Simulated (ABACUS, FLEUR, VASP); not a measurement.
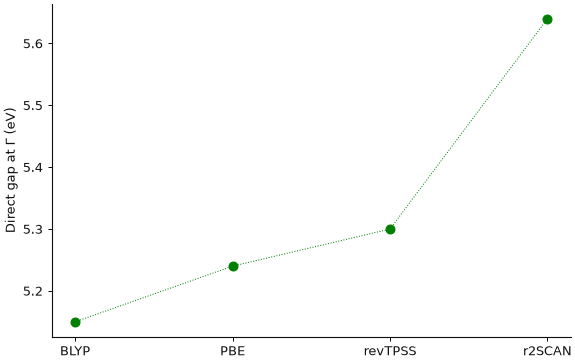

Direct gap at Γ, by several methods on one cell of rocksalt PbTe, space group Fm-3m (No. 225), 2 atoms in the primitive cell, volume scaled by a factor 1.04; cubic a = 6.547 Å. All runs are without spin-orbit coupling and carry no moments. The smallest gap is indirect or lies off these points.

> How do the methods rank at Γ?

From low to high: BLYP 5.15, PBE 5.24, revTPSS 5.30, r2SCAN 5.64 eV. Too close to rank are PBE against revTPSS (different programs, potentials, meshes and cutoffs).

| method | program | Γ (eV) |
| --- | --- | --- |
| BLYP | FLEUR | 5.15 |
| PBE | FLEUR | 5.24 |
| revTPSS | ABACUS | 5.30 |
| r2SCAN | VASP | 5.64 |

Settings. BLYP: all-electron, 7×7×7 k mesh, Fermi-Dirac smearing of 0.05 eV (FLEUR). PBE: all-electron, 7×7×7 k mesh, Fermi-Dirac smearing of 0.05 eV (FLEUR MaX-R8.1 (later development tree)). revTPSS: SG15 ONCV 1.2 PBE, 4×4×4 k mesh, 1306 eV cutoff, Fermi-Dirac smearing of 0.05 eV (ABACUS). r2SCAN: VASP PAW PBE potentials, release 64 (Pb_d, Te), 7×7×7 k mesh, 520 eV cutoff, Fermi-Dirac smearing of 0.05 eV (VASP 6.6.1).

These are four of the 18 methods that were run on this cell. The runs come from different programs and meshes, which adds differences of its own. Spin-orbit coupling is left out, which matters for Pb and Te. revTPSS: the potentials were made for another functional. r2SCAN: the PAW data sets were made with another functional. Over all k points computed the smallest gap is 1.14 eV in BLYP, 1.06 eV in PBE, 0.89 eV in revTPSS and 1.33 eV in r2SCAN, and such a mesh can miss a smaller one.

Wall-clock times with 2 atoms in the input: PBE equation of state in FLEUR, 53 s on one thread; BLYP equation of state in FLEUR, 58 s on one thread. They ran on various Arm Neoverse and Intel Xeon processors. Each time covers all that its run computed. The hosts were shared, so the times are rough.
